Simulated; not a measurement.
## Geometry relaxation, with input and output: C (part 1 of 4)

System: C (slab, 25 atoms in the cell).
Method: DFT PBE+D3(BJ), scalar-relativistic, plane waves, PAW, spin-polarised.

The structure derives from an entry of the Crystallography Open Database. The input holds or restrains some coordinates. It belongs to a series of runs on one base structure; here: C put at a hollow C-C site.

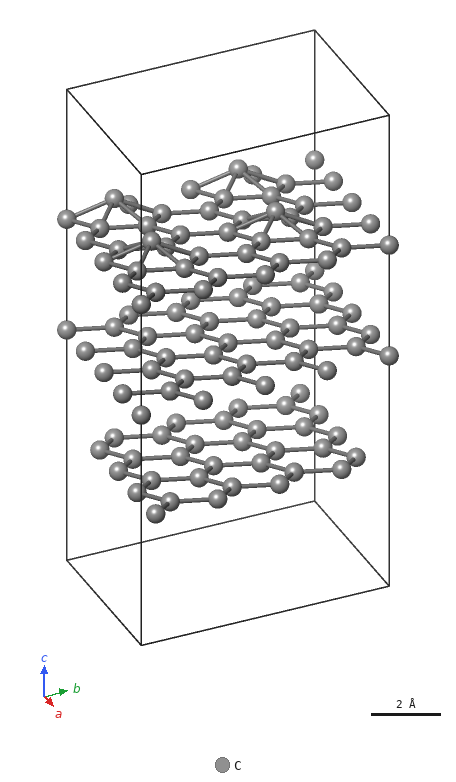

Fig. 1: The starting structure (ball-and-stick view of the 2 × 2 repeat of the cell, with the vacuum cut short, seen slightly off an axis). An atom can appear more than once, as a periodic image.

Input file:
```yaml
crystal:
  lattice:
    - [4.9300990165, 0.0, 0.0]
    - [-2.4650495082, 4.2695909914, 0.0]
    - [0.0, 0.0, 25.69871234]
  atoms:
    - { symbol: C, position: [0.8333333333, 0.6666666667, 0.3307558716] }
    - { symbol: C, position: [0.8333333333, 0.1666666667, 0.3307558716] }
    - { symbol: C, position: [0.3333333333, 0.6666666667, 0.3307558716] }
    - { symbol: C, position: [0.3333333333, 0.1666666667, 0.3307558716] }
    - { symbol: C, position: [0.6666666667, 0.3333333333, 0.330818521] }
    - { symbol: C, position: [0.6666666667, 0.8333333333, 0.330818521] }
    - { symbol: C, position: [0.1666666667, 0.3333333333, 0.330818521] }
    - { symbol: C, position: [0.1666666667, 0.8333333333, 0.330818521] }
    - { symbol: C, position: [0.1666666667, 0.8333333333, 0.4610562199] }
    - { symbol: C, position: [0.1666666667, 0.3333333333, 0.4610562199] }
    - { symbol: C, position: [0.6666666667, 0.8333333333, 0.4610562199] }
    - { symbol: C, position: [0.6666666667, 0.3333333333, 0.4610562199] }
    - { symbol: C, position: [0.0, 0.5, 0.4611188691] }
    - { symbol: C, position: [0.0, 0.0, 0.4611188691] }
    - { symbol: C, position: [0.5, 0.5, 0.4611188691] }
    - { symbol: C, position: [0.5, 0.0, 0.4611188691] }
    - { symbol: C, position: [0.5, 0.0, 0.5913565681] }
    - { symbol: C, position: [0.5, 0.5, 0.5913565681] }
    - { symbol: C, position: [0.0, 0.0, 0.5913565681] }
    - { symbol: C, position: [0.0, 0.5, 0.5913565681] }
    - { symbol: C, position: [0.3333333333, 0.6666666667, 0.5914192174] }
    - { symbol: C, position: [0.3333333333, 0.1666666667, 0.5914192174] }
    - { symbol: C, position: [0.8333333333, 0.6666666667, 0.5914192174] }
    - { symbol: C, position: [0.8333333333, 0.1666666667, 0.5914192174] }
    - { symbol: C, position: [0.1666666667, 0.3333333333, 0.6124319434], spin: 2.0 }
basis:
  ecutwfc: 420
kpoints:
  mp_grid: { grid: [6, 6, 1] }
hamiltonian:
  xc: pbe
  dispersion: d3bj
scf:
  occupations: { method: gaussian, width: 0.05 }
output:
  forces: true
  eigenvalues: true
  populations: true
  write_density: true
  write_potential: true
  elf: true
  volumetric_format: npy
magnetization:
  spin_polarized: true
relax:
  adjacent_minimum: "off"
  f_tol: 0.03
  max_steps: 70
  constraints: [{ sites: [0, 1, 2, 3, 4, 5, 6, 7] }]
efield:
  axis: 3
  dipole_correction: true
  ramp_width: 0.04
```

Launch command:
```bash
dft run input.yaml --threads 4 --pin off --max-ram 10240MiB --backend cpu --events-out ev --progress --plain --runs-dir out
```

Output:
```
Engine: dft, aarch64-unknown-linux-gnu
Pseudopotentials: kind: paw
Pseudopotential: C, paw, valence charge 4, recommended cutoff 420 eV (normal), C.paw
Functional definition: PBE
  parameter kappa = 0.804
  parameter beta = 0.06672455060314922
  exchange = pbe_x(kappa = kappa, mu = beta*pi^2/3)
  correlation = pbe_c(beta = beta)
Crystal: 25 atoms, lattice volume = 540.945 Å³
Basis set: ecut = 420 eV, 10543 PW (Γ), exchange–correlation on 72×72×360 points (8 copies of the dense FFT grid, shifted against one another)
Bands: 76, of which v1, the nominal top of the filled ones, is band 50 counted from 1 (49 counted from 0)
Symmetry: 6 space group operations
k-points: 7 of 36 (time reversal used)
Non-local potential: C, projectors of the file, l = 0: 2, l = 1: 2, l = 2: 1
PAW form: soft (Blöchl's): semilocal exchange-correlation on the pseudo side does not see the compensation charge
PAW one-centre angular grid: C, 110 points (default); XC on 64 Gauss nodes
Initial density: superposition of atomic densities (neutral atoms: chi_scale 0, normalization atom)
Starting moments: Σ|m| = 2 μB on 1 of 25 sites
Initial wavefunctions: pseudopotential atomic-orbital guess
Functional: x = pbe(κ = 0.804, μ = 0.2195149727645171), c = pbe(β = 0.06672455060314922)
SCF iter   1: F=—  HF=-6271.754375 eV  |F-HF|=—  |Δ(HF+E_count)|=         —  Δρ=4.07e-2 (↑4.07e-2 ↓4.02e-2)  dr2=3.48e1  dr2_m=4.62e-1  M=1.023 μB ∫|m|=1.070 μB  β_m=0.30  ethr=3.10e-3  p=0.000 e·Å  D=1.11e-7 V/Å  ΔV_dip=-0.00 eV  dr2_dipole=1.67e0  V_vac-E_F(+/−)=7.11/7.11 eV  ⟨swp⟩=9.5  Hψ=6233  notcnv=0  defer=106
efield: sawtooth ramp at fractional position 0.9516 (placed from the atoms, in the widest stretch of the axis that holds none; the zero of the levels goes with the place), width 0.0400; the density the first Hamiltonian is built on has a dipole p = 0.000 e·Å; the dipole correction subtracts the counter field D = 1.11e-7 V/Å, which shifts the + side's vacuum level by -0.00 eV against the − side's; the planar-averaged density in the ramp window peaks in size at 2.7e-7 e/Å³
preconditioner: auto → Resta (q_TF=auto, 2.059 Å⁻¹)  ε∞=2.0  [insulator: Δε(μ)=0.211 eV  Ē_g=15.978 eV  σ=0.050 eV  W_gap=0.53  n_scr=82 (ndim 8)  ℏωp=15.8 eV  f_vac=0.579  D(μ)=8.58/eV (n_scr^D=54)  ε∞_Penn≈2.0  vacuum switching on, ρ_ref=1.9e-2 e/Å³]
spin=Collinear: Resta preconditioning applied to the charge; magnetization (m = ρ↑ − ρ↓) channel mixes plain (no charge-response kernel on spin).
SCF iter   2: F=—  HF=-6266.334990 eV  |F-HF|=—  |Δ(HF+E_count)|=    5.42e0  Δρ=3.21e-2 (↑2.74e-2 ↓3.21e-2)  dr2=4.57e1  dr2_m=5.17e-1  M=0.389 μB ∫|m|=0.503 μB  β_m=0.30  ethr=3.10e-3  p=0.506 e·Å  D=1.69e-1 V/Å  ΔV_dip=-4.35 eV  dr2_dipole=1.42e1  V_vac-E_F(+/−)=4.76/9.12 eV  ⟨swp⟩=2.9  Hψ=2027  notcnv=0  defer=270  κ⁻¹=1.0e0(r=1)
SCF iter   3: F=—  HF=-6264.119945 eV  |F-HF|=—  |Δ(HF+E_count)|=    2.22e0  Δρ=2.37e-2 (↑2.37e-2 ↓2.35e-2)  dr2=1.90e1  dr2_m=1.76e-1  M=0.848 μB ∫|m|=0.877 μB  β_m=0.30  ethr=3.10e-3  p=-0.047 e·Å  D=-1.56e-2 V/Å  ΔV_dip=0.40 eV  dr2_dipole=3.77e0  V_vac-E_F(+/−)=5.63/5.23 eV  ⟨swp⟩=2.4  Hψ=1464  notcnv=0  defer=269  κ⁻¹=1.8e-2(r=2)
SCF iter   4: F=—  HF=-6260.507448 eV  |F-HF|=—  |Δ(HF+E_count)|=    3.61e0  Δρ=8.39e-3 (↑7.47e-3 ↓8.39e-3)  dr2=5.73e-1  dr2_m=1.76e-1  M=0.416 μB ∫|m|=0.492 μB  β_m=0.30  ethr=3.10e-3  p=0.155 e·Å  D=5.19e-2 V/Å  ΔV_dip=-1.33 eV  dr2_dipole=1.35e-1  V_vac-E_F(+/−)=3.83/5.16 eV  ⟨swp⟩=2.9  Hψ=2061  notcnv=0  defer=273  κ⁻¹=4.1e-3(r=3)
SCF iter   5: F=—  HF=-6260.513339 eV  |F-HF|=—  |Δ(HF+E_count)|=   5.89e-3  Δρ=5.50e-3 (↑5.42e-3 ↓5.50e-3)  dr2=2.09e-1  dr2_m=1.08e-1  M=0.365 μB ∫|m|=0.436 μB  β_m=0.30  ethr=5.73e-4  p=0.102 e·Å  D=3.43e-2 V/Å  ΔV_dip=-0.88 eV  dr2_dipole=7.24e-2  V_vac-E_F(+/−)=3.75/4.64 eV  ⟨swp⟩=2.9  Hψ=1833  notcnv=0  defer=269  κ⁻¹=1.6e-4(r=4)
SCF iter   6: F=—  HF=-6260.562365 eV  |F-HF|=—  |Δ(HF+E_count)|=   4.90e-2  Δρ=4.22e-3 (↑4.22e-3 ↓3.79e-3)  dr2=8.07e-2  dr2_m=7.24e-2  M=0.277 μB ∫|m|=0.345 μB  β_m=0.30  ethr=2.09e-4  p=0.032 e·Å  D=1.08e-2 V/Å  ΔV_dip=-0.28 eV  dr2_dipole=2.65e-2  V_vac-E_F(+/−)=3.90/4.18 eV  ⟨swp⟩=2.3  Hψ=1111  notcnv=0  defer=269  κ⁻¹=2.3e-5(r=5)
SCF iter   7: F=—  HF=-6260.589150 eV  |F-HF|=—  |Δ(HF+E_count)|=   2.68e-2  Δρ=3.14e-3 (↑3.14e-3 ↓3.05e-3)  dr2=5.24e-3  dr2_m=4.66e-2  M=0.220 μB ∫|m|=0.296 μB  β_m=0.30  ethr=8.07e-5  p=0.043 e·Å  D=1.43e-2 V/Å  ΔV_dip=-0.37 eV  dr2_dipole=1.38e-3  V_vac-E_F(+/−)=3.92/4.29 eV  ⟨swp⟩=1.6  Hψ=1250  notcnv=0  defer=267  κ⁻¹=2.1e-5(r=6)
SCF iter   8: F=—  HF=-6260.608856 eV  |F-HF|=—  |Δ(HF+E_count)|=   1.97e-2  Δρ=2.54e-3 (↑2.41e-3 ↓2.54e-3)  dr2=5.39e-3  dr2_m=2.99e-2  M=0.186 μB ∫|m|=0.261 μB  β_m=0.30  ethr=5.24e-6  p=0.047 e·Å  D=1.56e-2 V/Å  ΔV_dip=-0.40 eV  dr2_dipole=1.58e-3  V_vac-E_F(+/−)=3.90/4.30 eV  ⟨swp⟩=2.0  Hψ=1515  notcnv=0  defer=267  κ⁻¹=1.4e-6(r=7)
SCF iter   9: F=—  HF=-6260.620698 eV  |F-HF|=—  |Δ(HF+E_count)|=   1.18e-2  Δρ=1.95e-3 (↑1.95e-3 ↓1.91e-3)  dr2=1.59e-3  dr2_m=1.84e-2  M=0.176 μB ∫|m|=0.239 μB  β_m=0.54  ethr=5.24e-6  p=0.042 e·Å  D=1.40e-2 V/Å  ΔV_dip=-0.36 eV  dr2_dipole=4.52e-4  V_vac-E_F(+/−)=3.91/4.27 eV  ⟨swp⟩=2.0  Hψ=1511  notcnv=0  defer=267
Mixer restart at iter 9: flushing history
spin-set hold released at iteration 9 (site moments contracting): the magnetisation degrees of freedom join the quasi-Newton model from the next iteration; the mixer history was flushed
SCF iter  10: F=—  HF=-6260.632433 eV  |F-HF|=—  |Δ(HF+E_count)|=   1.17e-2  Δρ=1.20e-3 (↑1.12e-3 ↓1.20e-3)  dr2=3.42e-3  dr2_m=6.58e-3  M=0.169 μB ∫|m|=0.215 μB  β_m=0.68  ethr=1.59e-6  p=0.050 e·Å  D=1.67e-2 V/Å  ΔV_dip=-0.43 eV  dr2_dipole=1.34e-3  V_vac-E_F(+/−)=3.86/4.29 eV  ⟨swp⟩=2.9  Hψ=1545  notcnv=0  defer=267  κ⁻¹=1.0e0(r=1)
density mixer auto → broyden: no gap read (density of states about μ 0.40 of a free-electron gas's, 82 screened modes)
SCF iter  11: F=—  HF=-6260.636876 eV  |F-HF|=—  |Δ(HF+E_count)|=   4.44e-3  Δρ=8.78e-4 (↑8.78e-4 ↓6.67e-4)  dr2=9.55e-3  dr2_m=2.80e-3  M=0.146 μB ∫|m|=0.183 μB  β_m=1.20  ethr=1.59e-6  p=0.039 e·Å  D=1.30e-2 V/Å  ΔV_dip=-0.33 eV  dr2_dipole=3.79e-3  V_vac-E_F(+/−)=3.92/4.25 eV  ⟨swp⟩=2.2  Hψ=1647  notcnv=0  defer=268  κ⁻¹=9.2e-2(r=2)
SCF iter  12: F=—  HF=-6260.638533 eV  |F-HF|=—  |Δ(HF+E_count)|=   1.66e-3  Δρ=6.57e-5 (↑6.57e-5 ↓6.46e-5)  dr2=5.06e-5  dr2_m=1.17e-5  M=0.157 μB ∫|m|=0.173 μB  β_m=1.20  ethr=1.59e-6  p=0.047 e·Å  D=1.58e-2 V/Å  ΔV_dip=-0.41 eV  dr2_dipole=9.25e-6  V_vac-E_F(+/−)=3.86/4.27 eV  ⟨swp⟩=2.9  Hψ=1826  notcnv=0  defer=269  κ⁻¹=6.8e-3(r=3)
SCF iter  13: F=—  HF=-6260.638721 eV  |F-HF|=—  |Δ(HF+E_count)|=   1.88e-4  Δρ=2.93e-5 (↑2.91e-5 ↓2.93e-5)  dr2=1.46e-5  dr2_m=2.03e-7  M=0.158 μB ∫|m|=0.174 μB  β_m=1.20  ethr=2.25e-8  p=0.047 e·Å  D=1.57e-2 V/Å  ΔV_dip=-0.40 eV  dr2_dipole=1.72e-6  V_vac-E_F(+/−)=3.87/4.27 eV  ⟨swp⟩=39.7  Hψ=15550  notcnv=0  κ⁻¹=2.5e-4(r=4)
SCF iter  14: F=—  HF=-6260.638835 eV  |F-HF|=—  |Δ(HF+E_count)|=   1.13e-4  Δρ=1.78e-5 (↑1.72e-5 ↓1.78e-5)  dr2=4.91e-6  dr2_m=4.60e-8  M=0.158 μB ∫|m|=0.174 μB  β_m=1.20  ethr=1.46e-8  p=0.047 e·Å  D=1.56e-2 V/Å  ΔV_dip=-0.40 eV  dr2_dipole=3.82e-7  V_vac-E_F(+/−)=3.87/4.27 eV  ⟨swp⟩=15.5  Hψ=9001  notcnv=0  κ⁻¹=3.0e-5(r=5)
SCF iter  15: F=—  HF=-6260.638896 eV  |F-HF|=—  |Δ(HF+E_count)|=   6.17e-5  Δρ=7.27e-6 (↑5.60e-6 ↓7.27e-6)  dr2=1.14e-6  dr2_m=2.62e-8  M=0.158 μB ∫|m|=0.174 μB  β_m=1.20  ethr=4.91e-9  p=0.047 e·Å  D=1.56e-2 V/Å  ΔV_dip=-0.40 eV  dr2_dipole=2.15e-7  V_vac-E_F(+/−)=3.87/4.27 eV  ⟨swp⟩=15.6  Hψ=9063  notcnv=0  κ⁻¹=6.0e-6(r=6)
SCF iter  16: F=-6260.638902 eV  HF=-6260.638902 eV  |F-HF|=4.52e-7  |Δ(HF+E_count)|=   5.77e-6  Δρ=2.87e-6 (↑2.87e-6 ↓2.13e-6)  dr2=4.25e-7  dr2_m=6.05e-9  M=0.158 μB ∫|m|=0.173 μB  ethr=1.14e-9  p=0.047 e·Å  D=1.56e-2 V/Å  ΔV_dip=-0.40 eV  dr2_dipole=1.34e-7  V_vac-E_F(+/−)=3.87/4.27 eV  ⟨swp⟩=12.4  Hψ=8035  notcnv=0
SCF 1 converged in 16 iterations: F = -6260.638902 eV  dr2 = 4.25e-7
  greatest PAW one-centre occupation: 0.673 electrons in one spin orbital (limit 2), on the C atom at site 6 (counted from 0), in its partial waves of l = 0
relax step   1: F+E_penalty+E_count = -6260.63890154 eV  Δ(F+E_penalty+E_count) = +0.000e0 eV  max|allowed force component| = 1.481e1 eV/Å  Δτ_max = 0.0000 Å  (16 SCF iters, dr2 threshold 2.25e-5 eV, accepted)
Initial density: handed on by an earlier stage of this run
Starting moments: Σ|m| = 2 μB on 1 of 25 sites; this step starts from the density that it was given
Initial wavefunctions: those handed on with the density
iter 1 solved again at ethr=1.02e-3 eV; its pass at ethr=3.10e-3 eV (dr2=1.02e0 eV) is discarded
```

Timing: the PBE+D3(BJ) relaxation behind this (25 atoms in its input) needed 6.6 min (wall time) on 4 threads of Arm Neoverse V2, with a peak memory of 1.4 GiB. The host was shared with other jobs. The program was a development build.
